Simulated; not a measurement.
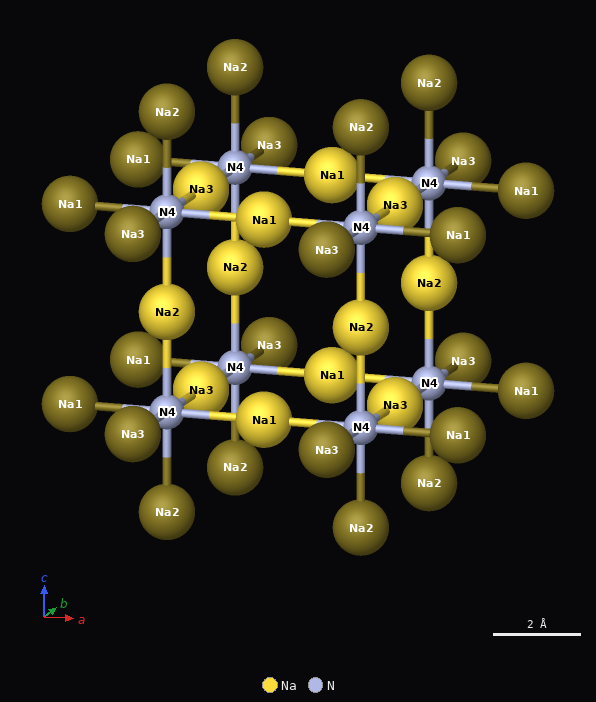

**Figure 1.** The input geometry of the first run (ball-and-stick view of the cell of the calculation, seen slightly off an axis; neighbours outside the cell are drawn fainter; atoms are numbered from 1 in the order of the input). Near neighbours in the crystal (not all of them lie inside the picture): Na has 2 N at 2.37 Å; N has 6 Na at 2.37 Å.

**Na3N: a failed or faulty run and its cure**

System: Na3N (Pm-3m, 4 atoms in the cell).
Method of the first run: DFT, r2SCAN, all-electron datasets made for the crystal, no spin polarisation.

The structure derives from a Materials Project entry. The run did not end well. Text and figures count atoms from 1; the logs count them from 0 in places.

**Input file, the first run**
```yaml
crystal:
  lattice:
    - [4.745958, 0.0, 0.0]
    - [0.0, 4.745958, 0.0]
    - [0.0, 0.0, 4.745958]
  atoms:
    - { symbol: Na, position: [0.5, 0.0, 0.0] }
    - { symbol: Na, position: [0.0, 0.0, 0.5] }
    - { symbol: Na, position: [0.0, 0.5, 0.0] }
    - { symbol: "N", position: [0.0, 0.0, 0.0] }
kpoints:
  mp_grid: { grid: [8, 8, 8] }
  band_path:
    path:
      - [0.0, 0.0, 0.0]
      - [0.0, 0.5, 0.0]
      - [0.5, 0.5, 0.0]
      - [0.0, 0.0, 0.0]
      - [0.5, 0.5, 0.5]
      - [0.0, 0.5, 0.0]
      - [0.5, 0.5, 0.5]
      - [0.5, 0.5, 0.0]
    npoints: 8
scf:
  occupations: { method: fermi_dirac, width: 0.03 }
  mixing: { algorithm: anderson, beta: 1.0, ndim: 1, preconditioner: none }
  max_iter: 60
hamiltonian:
  xc: r2scan
  pseudopotentials: { kind: all_electron, datasets: crystal }
output:
  forces: true
  stress: true
  eigenvalues: true
  efg: { contact_densities: true }
```

Launched with:
```bash
dft run input.yaml --threads 1 --pin off --max-ram 4096MiB --backend cpu --events-out ev --progress --plain --runs-dir out
```

Hardware: 1 thread of an Arm (aarch64) CPU, shared host.

**Output, shortened to warnings, some set-up lines, iterations and results (the first run)**
```
Error: did not converge after 26 iterations: dr2 = 3.52e2 (threshold 1.00e-7), under the density mixer `anderson`; raise `scf.max_iter`, which need not help a stalled SCF, or adjust the mixing (`scf.mixing`) or, under a smearing, its width (`scf.occupations.width`, in either direction: another width is another result); of the 60 iterations of `scf.max_iter` the run's tries on other datasets ahead …
Basis set: ecut = 240 eV, 895 PW (Γ), exchange–correlation on 96×96×96 points (27 copies of the dense FFT grid, shifted against one another)
Symmetry: 48 space group operations
k-points: 35 of 512
Initial density: superposition of atomic densities (neutral atoms: chi_scale 0, normalization atom)
[...]
SCF iter   1: F=—  HF=-14763.775243 eV  |F-HF|=—  |Δ(HF+E_count)|=         —  Δρ=1.18e-1  dr2=2.92e1  dr2_τ=1.45e-1  ethr=9.12e-2  ⟨swp⟩=2.4  Hψ=3433  notcnv=0
SCF iter   2: F=—  HF=-14818.728231 eV  |F-HF|=—  |Δ(HF+E_count)|=    5.50e1  Δρ=3.31e-1  dr2=2.30e2  dr2_τ=1.01e0  ethr=9.12e-2  ⟨swp⟩=7.2  Hψ=4970  notcnv=0
SCF iter   3: F=—  HF=-14980.043667 eV  |F-HF|=—  |Δ(HF+E_count)|=    1.61e2  Δρ=5.08e-1  dr2=4.00e2  dr2_τ=2.69e0  ethr=9.12e-2  ⟨swp⟩=5.5  Hψ=3038  notcnv=0  defer=4
SCF iter   4: F=—  HF=-15006.016802 eV  |F-HF|=—  |Δ(HF+E_count)|=    2.60e1  Δρ=5.57e-1  dr2=5.29e2  dr2_τ=2.83e0  ethr=9.12e-2  ⟨swp⟩=7.5  Hψ=3317  notcnv=0  defer=4
SCF iter   5: F=—  HF=-15005.155889 eV  |F-HF|=—  |Δ(HF+E_count)|=   8.61e-1  Δρ=4.55e-1  dr2=4.09e2  dr2_τ=2.12e0  ethr=9.12e-2  ⟨swp⟩=6.0  Hψ=3403  notcnv=0  defer=1
[... 49 lines ...]
SCF iter  22: F=—  HF=-14901.842608 eV  |F-HF|=—  |Δ(HF+E_count)|=    1.06e2  Δρ=4.31e-1  dr2=3.50e2  dr2_τ=2.32e0  ethr=9.12e-2  ⟨swp⟩=7.0  Hψ=3606  notcnv=0  defer=3
SCF iter  23: F=—  HF=-15029.066912 eV  |F-HF|=—  |Δ(HF+E_count)|=    1.27e2  Δρ=5.46e-1  dr2=4.84e2  dr2_τ=2.48e0  ethr=9.12e-2  ⟨swp⟩=5.4  Hψ=3460  notcnv=0
SCF iter  24: F=—  HF=-15033.905158 eV  |F-HF|=—  |Δ(HF+E_count)|=    4.84e0  Δρ=5.56e-1  dr2=5.25e2  dr2_τ=2.50e0  ethr=9.12e-2  ⟨swp⟩=7.4  Hψ=3667  notcnv=0  defer=1
SCF iter  25: F=—  HF=-15006.453535 eV  |F-HF|=—  |Δ(HF+E_count)|=    2.75e1  Δρ=4.42e-1  dr2=3.89e2  dr2_τ=2.24e0  ethr=9.12e-2  ⟨swp⟩=6.1  Hψ=3659  notcnv=0  defer=2
SCF iter  26: F=—  HF=-14902.081605 eV  |F-HF|=—  |Δ(HF+E_count)|=    1.04e2  Δρ=4.32e-1  dr2=3.52e2  dr2_τ=2.22e0  ethr=9.12e-2  ⟨swp⟩=7.0  Hψ=3604  notcnv=0  defer=3
[...]
```

What should be changed in this input?

Answer. A setting was made wrong on purpose: mixing far too strong (`scf.mixing`). Undamped mixing lets the charge slosh. The run did not converge: “did not converge after 26 iterations: dr2 = 3.52e2 (threshold 1.00e-7), under the density mixer `anderson`; raise `scf.max_iter`, which need not help a stalled SCF, or adjust the mixing (`scf.mixing`) or, under a smearing, its width (`scf.occupations.width`, in either direction: another width is another result); of the 60 iterations of `scf.max_iter` the run's tries on other datasets ahead of this one took 34 …” Its last values are not results.

A run of the same system that converges differs from this input as follows (lines with − go, lines with + come):
```diff
-  mixing: { algorithm: anderson, beta: 1.0, ndim: 1, preconditioner: none }
-  max_iter: 60
```

**Output, shortened to warnings, some set-up lines, iterations and results (the second run)**
```
Basis set: ecut = 240 eV, 895 PW (Γ), exchange–correlation on 96×96×96 points (27 copies of the dense FFT grid, shifted against one another)
Symmetry: 48 space group operations
k-points: 35 of 512
Initial density: superposition of atomic densities (neutral atoms: chi_scale 0, normalization atom)
[...]
SCF iter   1: F=—  HF=-14763.775243 eV  |F-HF|=—  |Δ(HF+E_count)|=         —  Δρ=1.18e-1  dr2=2.92e1  dr2_τ=1.45e-1  ethr=9.12e-2  ⟨swp⟩=2.4  Hψ=3433  notcnv=0
SCF iter   2: F=—  HF=-14758.627607 eV  |F-HF|=—  |Δ(HF+E_count)|=    5.15e0  Δρ=9.52e-2  dr2=1.07e1  dr2_τ=2.61e-1  ethr=9.12e-2  ⟨swp⟩=4.0  Hψ=1727  notcnv=0  defer=3
SCF iter   3: F=—  HF=-14757.290420 eV  |F-HF|=—  |Δ(HF+E_count)|=    1.34e0  Δρ=1.86e-2  dr2=1.38e0  dr2_τ=2.72e-3  ethr=3.36e-2  ⟨swp⟩=3.5  Hψ=1637  notcnv=0  defer=2
SCF iter   4: F=—  HF=-14757.527195 eV  |F-HF|=—  |Δ(HF+E_count)|=   2.37e-1  Δρ=3.39e-2  dr2=2.64e0  dr2_τ=1.05e-2  ethr=4.32e-3  ⟨swp⟩=3.6  Hψ=1915  notcnv=0  defer=5
SCF iter   5: F=—  HF=-14757.232158 eV  |F-HF|=—  |Δ(HF+E_count)|=   2.95e-1  Δρ=1.32e-2  dr2=3.96e-1  dr2_τ=1.40e-4  ethr=4.32e-3  ⟨swp⟩=2.8  Hψ=1443  notcnv=0  defer=1
SCF iter   6: F=—  HF=-14757.199905 eV  |F-HF|=—  |Δ(HF+E_count)|=   3.23e-2  Δρ=3.09e-3  dr2=3.31e-2  dr2_τ=2.19e-4  ethr=1.02e-4  ⟨swp⟩=2.4  Hψ=3230  notcnv=0  defer=7
SCF iter   7: F=—  HF=-14757.195475 eV  |F-HF|=—  |Δ(HF+E_count)|=   4.43e-3  Δρ=3.92e-4  dr2=3.79e-4  dr2_τ=7.24e-7  ethr=1.02e-4  ⟨swp⟩=3.1  Hψ=1487  notcnv=0  defer=4
SCF iter   8: F=—  HF=-14757.195620 eV  |F-HF|=—  |Δ(HF+E_count)|=   1.45e-4  Δρ=3.86e-4  dr2=4.91e-4  dr2_τ=1.54e-6  ethr=1.18e-6  ⟨swp⟩=3.9  Hψ=1679  notcnv=0  defer=3
SCF iter   9: F=—  HF=-14757.195551 eV  |F-HF|=—  |Δ(HF+E_count)|=   6.82e-5  Δρ=1.05e-4  dr2=3.19e-5  dr2_τ=3.52e-8  ethr=1.18e-6  ⟨swp⟩=2.8  Hψ=1315  notcnv=0  defer=2
SCF iter  10: F=—  HF=-14757.195551 eV  |F-HF|=—  |Δ(HF+E_count)|=   8.72e-8  Δρ=5.12e-5  dr2=7.77e-6  dr2_τ=2.80e-8  ethr=9.98e-8  ⟨swp⟩=3.4  Hψ=1395  notcnv=0
SCF iter  11: F=—  HF=-14757.195550 eV  |F-HF|=—  |Δ(HF+E_count)|=   1.05e-6  Δρ=1.34e-5  dr2=4.22e-7  dr2_τ=2.53e-11  ethr=2.43e-8  ⟨swp⟩=2.3  Hψ=1276  notcnv=0
SCF iter  12: F=-14757.195550 eV  HF=-14757.195550 eV  |F-HF|=1.75e-9  |Δ(HF+E_count)|=   2.61e-8  Δρ=1.38e-6  dr2=3.56e-9  dr2_τ=1.48e-11  ethr=1.32e-9  ⟨swp⟩=3.2  Hψ=1365  …
SCF 1 converged in 12 iterations: F = -14757.195550 eV  dr2 = 3.56e-9
  Residual-converged pass: ⟨swp⟩=3.9  Hψ=1610  notcnv=0  max |occ|·‖R‖ = 6.5e-6 eV (tolerance 6.7e-6 eV)  dr2=3.16e-9  dr2_τ=1.66e-11  dr2_onsite=5.77e-10  max |Δocc| = 4.5e-10
NSCF: frozen V_eff on 57 k-points
SCF converged after 12 iterations
Free energy (F): -14757.195550 eV
Harris-Foulkes:  -14757.195550 eV  (|F-HF|=1.75e-9)
Internal energy: -14757.194023 eV  (E = F + TS)
E sigma→0 (E₀):  -14757.194786 eV
Entropy (-TS):   -0.001527 eV (-0.382 meV/atom)
Past the cutoff: the bands carry plane waves up to 2.50 times it, of which those up to 1.5 times it add -0.000730 eV an atom, each by itself; the spheres take 0.000506 eV an atom off the energy for waves past 2.50 times it
Past the cutoffs: a stress includes 0.0047 GPa for waves and charges beyond them, in addition to the slope of what the spheres take
In the spheres:  the bands' charges fall short by 2.3e-6 e at most (sound up to 1e-3)
Fermi energy:    1.311840 eV
--- Per-component energies (eV) ---
  E_band       = -742.031053
  E_kinetic    = 199.941638
  E_local      = -3104.642981  (includes V_loc(G=0)·N_el)
  E_nonlocal   = -1030.968955
  E_hartree    = 1533.040736
  E_xc         = -80.371557
  E_vxc        = -117.572614  (∫ρ·V_xc dr)
  E_paw        = -15830.147446  (= ΣΔE_a)
  E_vpaw       = -4941.521891  (= ΣTr[D̂ρ^β])
  E_vtau       = 8.369124  (kinetic-family band-sum trace: ∫τ·v_τ [+ j·A + Jᵃ·Aᵃ] dr)
  E_ewald      = -1622.330286
  E_smearing   = -0.001527  (= −TS)
  E_closure    = 5178.284827  (closes the sum)
  Σ components = -14757.195550   (vs F -14757.195550, Δ=1.82e-12)
  The terms above E_closure are by the made datasets' own strengths, without shells solved beside the bands.
--- Forces (eV/Å), atoms counted from 1 ---
  atom   1  Na     0.00000000    -0.00000000    -0.00000000
  atom   2  Na     0.00000000     0.00000000     0.00000000
  atom   3  Na     0.00000000     0.00000000     0.00000000
  atom   4  N     -0.00000000     0.00000000     0.00000000
  max |Σ_I F_I| component: 4.04e-30 eV/Å
--- Stress (GPa, compression-positive) ---
       -0.551619       0.000000       0.000000
        0.000000      -0.551619       0.000000
       -0.000000       0.000000      -0.551619
  P = ⅓ Tr σ = -0.5516 GPa (-5.516 kbar)
--- PAW observables at the nuclei: V_zz in 10²¹ V/m², potentials from the cell's mean, atoms counted from 1 ---
  atom   1  Na V_zz =    -4.760159   η = 0.0000   by run symmetry: allowed
            electrostatic potential = -973.607252 V   contact ρ = 5896.018225 e/Å³
  atom   2  Na V_zz =    -4.760159   η = 0.0000   by run symmetry: allowed
            electrostatic potential = -973.607252 V   contact ρ = 5896.018225 e/Å³
  atom   3  Na V_zz =    -4.760159   η = 0.0000   by run symmetry: allowed
[...]
```

**The two runs side by side**

```csv
quantity,the first run,the second run
outcome,not converged,converged
free energy per atom (eV),–,−3689.2989
pressure (GPa),–,−0.55
volume per atom (Å³),–,26.72
largest force (eV/Å),–,0.000
SCF iterations,–,12
irreducible k-points,–,35
plane waves at Γ,–,895
wall time (shared host),83 s,34 s
```
